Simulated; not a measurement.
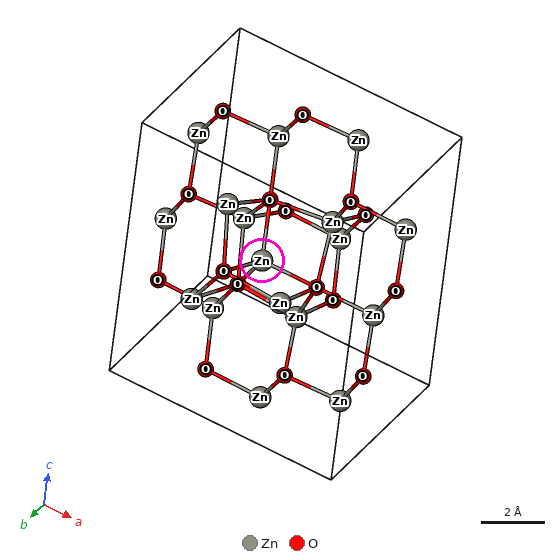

Ball-and-stick model, viewed from a general direction. One supercell is framed, with atoms on its boundary repeated. The host is ZnO, in a cell of 32 sites, and the cell carries a charge of +2. A ring marks the defect's site.

Q: What defect is present?

A: An interstitial zinc atom. It is bonded to four O in a tetrahedral arrangement at about 2.0 Å. Some metal-metal contacts may not be counted.

The atoms were relaxed in the host's cell with DFT PBE, scalar-relativistic, plane waves, PAW.

The PBE relaxation behind this (33 atoms in its input) took 16 s on 4 threads of Intel Xeon Platinum 8488C (Sapphire Rapids), with a peak memory of 1.1 GiB. The machine was shared, so the time is rough. The program was a development build.
